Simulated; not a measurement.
Geometry relaxation of Al3Ni (part 1 of 2)

The run: geometry relaxation of Al3Ni (Pnma, 16 atoms in the cell). Method and program: DFT r2SCAN, scalar-relativistic, plane waves, PAW, no spin polarisation.

The structure derives from a Materials Project entry. It belongs to a series of runs on one base structure; here: volume × 0.88, shape and atoms relaxed. Figures and captions count atoms from 1; the log counts them from 0 in places.

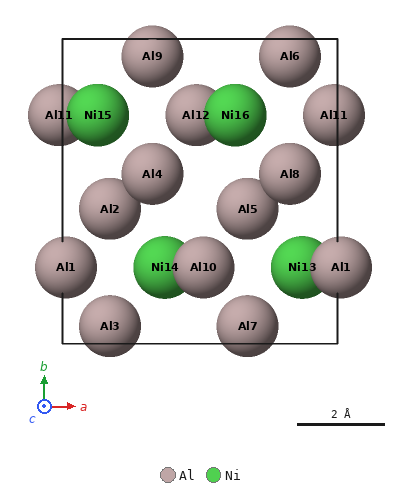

Fig. 1: The structure as given in the input (spheres-only view of the cell of the calculation, along the c axis; atoms are numbered from 1 in the order of the input). An atom can appear more than once, as a periodic image.

## Results in brief

- outcome: converged
- space group (tolerance 0.01 Å): Pnma (62)
- electrons treated: 108
- free energy: −29871.1041 eV
- Fermi energy: 12.063 eV
- gap on the k-point mesh: none (metallic)
- pressure: 21.06 GPa
- final volume: 201.58 Å³
- largest force (length of the vector) at the end: 0.004 eV/Å
- final cell: a = 6.330 Å, b = 7.011 Å, c = 4.542 Å, α = 90.00°, β = 90.00°, γ = 90.00°
- hardware: 4 threads of Oxide Virtual Turin-like (Zen 5), 32 GiB of memory available, shared host
- wall time: 1.7 min (CPU time 6.3 min)
- peak memory: 1.8 GiB

## Notes

The run has no spin polarisation, so a magnetic state may lie lower. The cell is under a pressure of 21 GPa at this level, so it is not at its volume of zero pressure.

## Input
```yaml
crystal:
  lattice:
    - [6.3278385158, 0.0, 0.0]
    - [0.0, 7.0093911485, 0.0]
    - [0.0, 0.0, 4.5448570463]
  atoms:
    - { symbol: Al, position: [0.0127653144, 0.25, 0.9145334359] }
    - { symbol: Al, position: [0.1727987497, 0.442730932, 0.3707469815] }
    - { symbol: Al, position: [0.1727987497, 0.057269068, 0.3707469815] }
    - { symbol: Al, position: [0.3272012503, 0.557269068, 0.8707469815] }
    - { symbol: Al, position: [0.6727987497, 0.442730932, 0.1292530185] }
    - { symbol: Al, position: [0.8272012503, 0.942730932, 0.6292530185] }
    - { symbol: Al, position: [0.6727987497, 0.057269068, 0.1292530185] }
    - { symbol: Al, position: [0.8272012503, 0.557269068, 0.6292530185] }
    - { symbol: Al, position: [0.3272012503, 0.942730932, 0.8707469815] }
    - { symbol: Al, position: [0.5127653144, 0.25, 0.5854665641] }
    - { symbol: Al, position: [0.9872346856, 0.75, 0.0854665641] }
    - { symbol: Al, position: [0.4872346856, 0.75, 0.4145334359] }
    - { symbol: Ni, position: [0.8718404583, 0.25, 0.4421526631] }
    - { symbol: Ni, position: [0.3718404583, 0.25, 0.0578473369] }
    - { symbol: Ni, position: [0.1281595417, 0.75, 0.5578473369] }
    - { symbol: Ni, position: [0.6281595417, 0.75, 0.9421526631] }
basis:
  ecutwfc: 500
kpoints:
  mp_grid: { grid: [6, 6, 8] }
hamiltonian:
  xc: r2scan
scf:
  occupations: { method: gaussian, width: 0.1 }
output:
  forces: true
  stress: true
  eigenvalues: true
  write_density: true
  write_potential: true
  elf: true
  volumetric_format: npy
relax:
  adjacent_minimum: "off"
  f_tol: 0.01
  max_steps: 30
  cell: { stress_tol: 0.1, fix: [volume] }
```

Command:
```bash
dft run input.yaml --threads 4 --pin off --max-ram 10240MiB --backend cpu --events-out ev --progress --plain --runs-dir out
```

## The program's output
```
Engine: dft, x86_64-unknown-linux-gnu
Pseudopotentials: kind: paw
Pseudopotential: Al, paw, valence charge 3, recommended cutoff 500 eV (meta_gga), Al.paw
Pseudopotential: Ni, paw, valence charge 18, recommended cutoff 500 eV (meta_gga), Ni.paw
Functional definition: r2SCAN
  parameter k0 = 0.174
  parameter k1 = 0.065
  parameter a1 = 4.9479
  exchange = r2scan_x(k0 = k0, k1 = k1, a1 = a1)
  correlation = r2scan_c
Crystal: 16 atoms, lattice volume = 201.584 Å³
Basis set: ecut = 500 eV, 5131 PW (Γ), exchange–correlation on 192×216×144 points (64 copies of the dense FFT grid, shifted against one another)
Bands: 70, of which v1, the nominal top of the filled ones, is band 54 counted from 1 (53 counted from 0)
Symmetry: 8 space group operations
Space group: Pnma (ITA 62), of the structure as read, at distance tolerance 5.9e-5 Å
k-points: 80 of 288
Non-local potential: Al, projectors of the file, l = 0: 2, l = 1: 2, l = 2: 1
Non-local potential: Ni, projectors of the file, l = 0: 3, l = 1: 2, l = 2: 3, l = 3: 1
PAW form: soft (Blöchl's): semilocal exchange-correlation on the pseudo side does not see the compensation charge
PAW frozen core: Al, regenerated for the run's functional (the file was generated under x = pbe(κ = 0.804, μ = 0.2195149727645171), c = pbe(β = 0.06672455060314922))
PAW frozen core: Ni, regenerated for the run's functional (the file was generated under x = pbe(κ = 0.804, μ = 0.2195149727645171), c = pbe(β = 0.06672455060314922))
PAW one-centre angular grid: Al, 302 points (default); XC on 160 Gauss nodes
PAW one-centre angular grid: Ni, 590 points (default); XC on 160 Gauss nodes
Initial density: superposition of atomic densities (neutral atoms: chi_scale 0, normalization atom), corrected by the library's trained network
Initial wavefunctions: pseudopotential atomic-orbital guess
Functional: x = r2scan, c = r2scan; τ floored in thin density (d = 2e-4 eV/Å³)
SCF iter   1: F=—  HF=-29870.884525 eV  |F-HF|=—  |Δ(HF+E_count)|=         —  Δρ=2.36e-2  dr2=1.04e0  dr2_τ=4.06e-1  ethr=1.77e-3  ⟨swp⟩=6.6  Hψ=23907  notcnv=0  defer=124
preconditioner: auto → Kerker (q_TF=auto, 2.459 Å⁻¹)  [metal: Δε(μ)=0.027 eV  Ē_g=7.768 eV  σ=0.100 eV  W_gap=0.15  n_scr=46 (ndim 8)  ℏωp=22.8 eV  f_vac=0.000  D(μ)=2.56/eV (n_scr^D=10)]
SCF iter   2: F=—  HF=-29871.273016 eV  |F-HF|=—  |Δ(HF+E_count)|=   3.88e-1  Δρ=3.15e-2  dr2=1.17e0  dr2_τ=6.32e-3  ethr=9.64e-4  ⟨swp⟩=2.3  Hψ=9847  notcnv=0  defer=730
SCF iter   3: F=—  HF=-29871.114871 eV  |F-HF|=—  |Δ(HF+E_count)|=   1.58e-1  Δρ=4.20e-3  dr2=2.51e-2  dr2_τ=5.10e-4  ethr=9.64e-4  ⟨swp⟩=2.0  Hψ=7335  notcnv=0  defer=730
SCF iter   4: F=—  HF=-29871.103031 eV  |F-HF|=—  |Δ(HF+E_count)|=   1.18e-2  Δρ=2.96e-3  dr2=1.01e-2  dr2_τ=6.11e-5  ethr=2.32e-5  ⟨swp⟩=2.1  Hψ=10077  notcnv=0  defer=741
SCF iter   5: F=—  HF=-29871.103103 eV  |F-HF|=—  |Δ(HF+E_count)|=   7.22e-5  Δρ=1.02e-3  dr2=1.46e-3  dr2_τ=3.60e-5  ethr=9.37e-6  ⟨swp⟩=2.0  Hψ=8582  notcnv=0  defer=741
SCF iter   6: F=—  HF=-29871.102895 eV  |F-HF|=—  |Δ(HF+E_count)|=   2.08e-4  Δρ=5.97e-4  dr2=3.93e-4  dr2_τ=2.51e-6  ethr=1.35e-6  ⟨swp⟩=2.0  Hψ=6897  notcnv=0  defer=741
SCF iter   7: F=—  HF=-29871.102920 eV  |F-HF|=—  |Δ(HF+E_count)|=   2.50e-5  Δρ=2.81e-4  dr2=8.48e-5  dr2_τ=6.03e-7  ethr=3.64e-7  ⟨swp⟩=1.0  Hψ=4857  notcnv=0  defer=741
SCF iter   8: F=—  HF=-29871.103025 eV  |F-HF|=—  |Δ(HF+E_count)|=   1.05e-4  Δρ=3.46e-5  dr2=3.08e-6  dr2_τ=4.01e-8  ethr=7.85e-8  ⟨swp⟩=2.2  Hψ=6945  notcnv=0  defer=741
SCF iter   9: F=—  HF=-29871.103025 eV  |F-HF|=—  |Δ(HF+E_count)|=   1.33e-7  Δρ=9.19e-6  dr2=1.96e-7  dr2_τ=2.33e-9  ethr=2.86e-9  ⟨swp⟩=2.3  Hψ=8815  notcnv=0  defer=741
SCF iter  10: F=-29871.103025 eV  HF=-29871.103025 eV  |F-HF|=4.14e-9  |Δ(HF+E_count)|=   1.59e-9  Δρ=2.59e-6  dr2=8.94e-9  dr2_τ=6.44e-11  ethr=9.26e-11  ⟨swp⟩=14.1  Hψ=40479  notcnv=0
SCF 1 converged in 10 iterations: F = -29871.103025 eV  dr2 = 8.94e-9
  greatest PAW one-centre occupation: 1.001 electrons in one spin orbital (limit 2), on the Ni atom at site 15 (counted from 0), in its partial waves of l = 1
relax step   1: F+E_penalty+E_count = -29871.10302528 eV  Δ(F+E_penalty+E_count) = +0.000e0 eV  max|allowed force component| = 2.506e-2 eV/Å  Δτ_max = 0.0000 Å  P = +21.114 GPa  Ω = 201.584 Å³  fix = [volume]  reactions: volume +21.114 GPa  (10 SCF iters, dr2 threshold 1.00e-7 eV, accepted)
Basis set: ecut = 500 eV, 5127 PW (Γ), exchange–correlation on 192×216×144 points (64 copies of the dense FFT grid, shifted against one another)
Initial density: handed on by an earlier stage of this run
Initial wavefunctions: those handed on with the density
iter 1 solved again at ethr=9.50e-8 eV; its pass at ethr=3.10e-3 eV (dr2=1.03e-4 eV) is discarded
SCF iter   1: F=—  HF=-29871.102997 eV  |F-HF|=—  |Δ(HF+E_count)|=         —  Δρ=2.17e-4  dr2=9.63e-5  dr2_τ=9.00e-4  ethr=9.50e-8  ⟨swp⟩=2.2  Hψ=23667  notcnv=0
preconditioner: auto → Kerker (q_TF=auto, 2.459 Å⁻¹)  [metal: Δε(μ)=0.023 eV  Ē_g=7.653 eV  σ=0.100 eV  W_gap=0.13  n_scr=46 (ndim 8)  ℏωp=22.8 eV  f_vac=0.000  D(μ)=2.63/eV (n_scr^D=10)]
SCF iter   2: F=—  HF=-29871.103714 eV  |F-HF|=—  |Δ(HF+E_count)|=   7.17e-4  Δρ=1.54e-4  dr2=3.77e-5  dr2_τ=7.16e-7  ethr=8.92e-8  ⟨swp⟩=2.0  Hψ=9929  notcnv=0
SCF iter   3: F=—  HF=-29871.103826 eV  |F-HF|=—  |Δ(HF+E_count)|=   1.12e-4  Δρ=1.79e-4  dr2=4.23e-5  dr2_τ=1.88e-7  ethr=3.50e-8  ⟨swp⟩=2.0  Hψ=7440  notcnv=0
SCF iter   4: F=—  HF=-29871.103826 eV  |F-HF|=—  |Δ(HF+E_count)|=   7.33e-7  Δρ=1.44e-4  dr2=2.87e-5  dr2_τ=2.72e-7  ethr=3.50e-8  ⟨swp⟩=2.0  Hψ=7888  notcnv=0
SCF iter   5: F=—  HF=-29871.103823 eV  |F-HF|=—  |Δ(HF+E_count)|=   3.08e-6  Δρ=5.41e-5  dr2=4.03e-6  dr2_τ=2.07e-8  ethr=2.66e-8  ⟨swp⟩=1.0  Hψ=5600  notcnv=0
SCF iter   6: F=—  HF=-29871.103822 eV  |F-HF|=—  |Δ(HF+E_count)|=   4.90e-7  Δρ=9.25e-6  dr2=1.03e-7  dr2_τ=7.80e-10  ethr=3.73e-9  ⟨swp⟩=2.2  Hψ=6867  notcnv=0
SCF iter   7: F=-29871.103822 eV  HF=-29871.103822 eV  |F-HF|=1.80e-9  |Δ(HF+E_count)|=   1.16e-8  Δρ=2.45e-6  dr2=6.78e-9  dr2_τ=4.74e-11  ethr=3.63e-11  ⟨swp⟩=10.5  Hψ=36323  notcnv=0
SCF 2 converged in 7 iterations: F = -29871.103822 eV  dr2 = 6.78e-9
  greatest PAW one-centre occupation: 1.001 electrons in one spin orbital (limit 2), on the Ni atom at site 14 (counted from 0), in its partial waves of l = 1
relax step   2: F+E_penalty+E_count = -29871.10382212 eV  Δ(F+E_penalty+E_count) = -7.968e-4 eV  max|allowed force component| = 1.153e-2 eV/Å  Δτ_max = 0.0034 Å  P = +21.087 GPa  Ω = 201.584 Å³  energy of the carried Pulay correction = +1.152e-16 eV  fix = [volume]  reactions: volume +21.087 GPa  (7 SCF iters, dr2 threshold 3.93e-8 eV, accepted)
Basis set: ecut = 500 eV, 5123 PW (Γ), exchange–correlation on 192×216×144 points (64 copies of the dense FFT grid, shifted against one another)
iter 1 solved again at ethr=8.53e-8 eV; its pass at ethr=3.10e-3 eV (dr2=9.21e-5 eV) is discarded
SCF iter   1: F=—  HF=-29871.103749 eV  |F-HF|=—  |Δ(HF+E_count)|=         —  Δρ=1.94e-4  dr2=8.52e-5  dr2_τ=3.08e-4  ethr=8.53e-8  ⟨swp⟩=2.2  Hψ=23449  notcnv=0
preconditioner: auto → Kerker (q_TF=auto, 2.459 Å⁻¹)  [metal: Δε(μ)=0.026 eV  Ē_g=7.652 eV  σ=0.100 eV  W_gap=0.15  n_scr=46 (ndim 8)  ℏωp=22.8 eV  f_vac=0.000  D(μ)=2.61/eV (n_scr^D=10)]
SCF iter   2: F=—  HF=-29871.103984 eV  |F-HF|=—  |Δ(HF+E_count)|=   2.35e-4  Δρ=1.29e-4  dr2=3.28e-5  dr2_τ=4.41e-7  ethr=7.89e-8  ⟨swp⟩=2.0  Hψ=9917  notcnv=0
SCF iter   3: F=—  HF=-29871.103997 eV  |F-HF|=—  |Δ(HF+E_count)|=   1.34e-5  Δρ=1.49e-4  dr2=2.92e-5  dr2_τ=2.35e-7  ethr=3.04e-8  ⟨swp⟩=2.1  Hψ=7617  notcnv=0
SCF iter   4: F=—  HF=-29871.103999 eV  |F-HF|=—  |Δ(HF+E_count)|=   2.06e-6  Δρ=1.28e-4  dr2=2.21e-5  dr2_τ=1.47e-7  ethr=2.71e-8  ⟨swp⟩=2.0  Hψ=7923  notcnv=0
SCF iter   5: F=—  HF=-29871.103993 eV  |F-HF|=—  |Δ(HF+E_count)|=   6.34e-6  Δρ=4.95e-5  dr2=3.18e-6  dr2_τ=1.96e-8  ethr=2.04e-8  ⟨swp⟩=1.0  Hψ=5600  notcnv=0
SCF iter   6: F=—  HF=-29871.104096 eV  |F-HF|=—  |Δ(HF+E_count)|=   1.03e-4  Δρ=9.39e-6  dr2=1.03e-7  dr2_τ=8.80e-10  ethr=2.94e-9  ⟨swp⟩=2.3  Hψ=6945  notcnv=0
SCF iter   7: F=-29871.104096 eV  HF=-29871.104096 eV  |F-HF|=8.11e-10  |Δ(HF+E_count)|=   6.03e-9  Δρ=2.05e-6  dr2=3.94e-9  dr2_τ=3.89e-11  ethr=7.69e-12  ⟨swp⟩=9.0  Hψ=38878  notcnv=0
SCF 3 converged in 7 iterations: F = -29871.104096 eV  dr2 = 3.94e-9
relax step   3: F+E_penalty+E_count = -29871.10409577 eV  Δ(F+E_penalty+E_count) = -2.737e-4 eV  max|allowed force component| = 3.580e-3 eV/Å  Δτ_max = 0.0041 Å  P = +21.064 GPa  Ω = 201.584 Å³  energy of the carried Pulay correction = +7.105e-16 eV  fix = [volume]  reactions: volume +21.064 GPa  (7 SCF iters, dr2 threshold 8.31e-9 eV, accepted)
Initial wavefunctions: pseudopotential atomic-orbital guess (no wavefunctions were taken with the density)
iter 1 solved again at ethr=1.90e-6 eV; its pass at ethr=3.10e-3 eV (dr2=2.05e-3 eV) is discarded
SCF iter   1: F=—  HF=-29871.103989 eV  |F-HF|=—  |Δ(HF+E_count)|=         —  Δρ=1.64e-5  dr2=1.66e-8  dr2_τ=6.37e-9  ethr=1.90e-6  ⟨swp⟩=2.4  Hψ=35582  notcnv=0
eigensolver tolerance schedule: the retry pair's looser diagonalisation over-reported the residual by 123347.57 of it (diagonalisation noise at an unbounded share of the residual, at the tolerance the schedule requests for it); recorded, not acted on — ethr = c·dr2/N_el stays at c = 1.0e-1
preconditioner: auto → Kerker (q_TF=auto, 2.459 Å⁻¹)  [metal: Δε(μ)=0.027 eV  Ē_g=7.652 eV  σ=0.100 eV  W_gap=0.15  n_scr=46 (ndim 8)  ℏωp=22.8 eV  f_vac=0.000  D(μ)=2.60/eV (n_scr^D=10)]
SCF iter   2: F=—  HF=-29871.104095 eV  |F-HF|=—  |Δ(HF+E_count)|=   1.06e-4  Δρ=8.92e-6  dr2=1.54e-8  dr2_τ=1.93e-8  ethr=1.54e-11  ⟨swp⟩=4.0  Hψ=15392  notcnv=0
SCF iter   3: F=—  HF=-29871.104095 eV  |F-HF|=—  |Δ(HF+E_count)|=   4.84e-7  Δρ=5.63e-6  dr2=1.59e-8  dr2_τ=5.23e-9  ethr=1.42e-11  ⟨swp⟩=2.1  Hψ=8042  notcnv=0
SCF iter   4: F=—  HF=-29871.104095 eV  |F-HF|=—  |Δ(HF+E_count)|=   2.25e-7  Δρ=1.67e-6  dr2=5.57e-10  dr2_τ=9.85e-10  ethr=1.00e-12  ⟨swp⟩=7.7  Hψ=33594  notcnv=0
SCF iter   5: F=-29871.104095 eV  HF=-29871.104095 eV  |F-HF|=4.51e-10  |Δ(HF+E_count)|=   2.78e-8  Δρ=3.01e-7  dr2=6.05e-11  dr2_τ=2.90e-11  ethr=1.00e-12  ⟨swp⟩=6.0  Hψ=27454  notcnv=0
SCF 4 converged in 5 iterations: F = -29871.104095 eV  dr2 = 6.05e-11
relax step   4: F+E_penalty+E_count = -29871.10409525 eV  Δ(F+E_penalty+E_count) = +5.279e-7 eV  max|allowed force component| = 3.573e-3 eV/Å  Δτ_max = 0.0000 Å  P = +21.064 GPa  Ω = 201.584 Å³  fix = [volume]  reactions: volume +21.064 GPa  stress off target by 1.35e-2 GPa on what of the cell is left free  SCF on the basis re-selected at this cell (its energy is not comparable with the rows above)  (5 SCF iters)
```

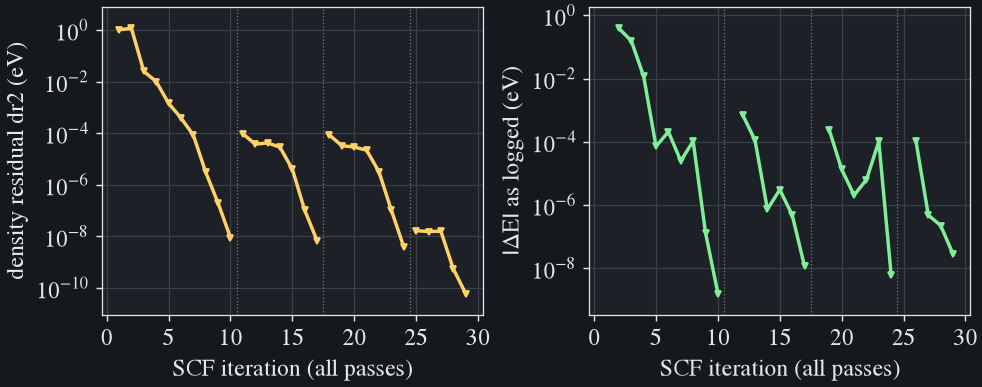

Fig. 2: Convergence of the self-consistent field: density residual dr2 and size of the energy change against the SCF iteration. The dotted lines part the SCF passes of the relaxation: geometry steps, rejected trials and re-solves on a re-selected basis. The passes take 10, 7, 7 and 5 iterations.

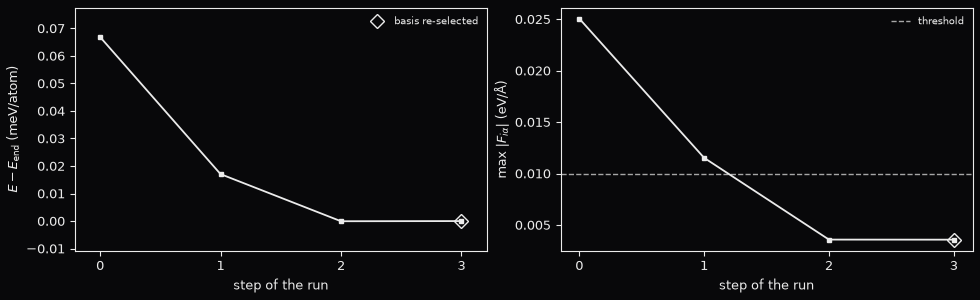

Fig. 3: Progress of the relaxation, step by step (the first geometry is step 0 here and step 1 in the log). The largest moves relative to the cell, 0.007 Å, are those of 8 atoms (Al2, Al3, Al4, Al5 and others). By element the largest moves are Al 0.007 Å, Ni 0.003 Å. Among the contacts that change: Al1–Al6 2.775 → 2.782 Å, Al1–Al2 2.674 → 2.678 Å. The space group stays Pnma (No. 62). The energy falls by 0.1 meV per atom in 2 geometry steps. The largest force component goes from 0.025 to 0.0036 eV/Å. The pressure goes from 21.11 to 21.06 GPa. A last SCF at the same geometry on a re-selected plane-wave basis shifts the energy by +0.0 meV per atom. (Atoms are counted from 1 in the order of the input.)

```
basis re-selected at this cell: Δ(F+E_penalty+E_count) = +5.279e-7 eV, ΔP = +0.000 GPa vs the last step (what re-selecting the basis moved, of the pressure what is left beyond the Pulay correction that the steps carried, after the strain that the cell walked since its last selection, with what the two solves' SCF thresholds leave and, on support functions, any second-order correction that the steps lacked; it is no measure of the basis error at this ecutwfc). This SCF's stress stands 1.35e-2 GPa from its target on what of the cell is left free (relax.cell.stress_tol is 1.00e-1 GPa) and its largest allowed force component is 3.57e-3 eV/Å (relax.f_tol is 1.00e-2 eV/Å): within both
SCF converged after 5 iterations
Free energy (F): -29871.104095 eV
Harris-Foulkes:  -29871.104095 eV  (|F-HF|=4.51e-10)
Internal energy: -29871.091078 eV  (E = F + TS)
E sigma→0 (E₀):  -29871.097586 eV
Entropy (-TS):   -0.013018 eV (-0.814 meV/atom)
Fermi energy:    12.063364 eV
```
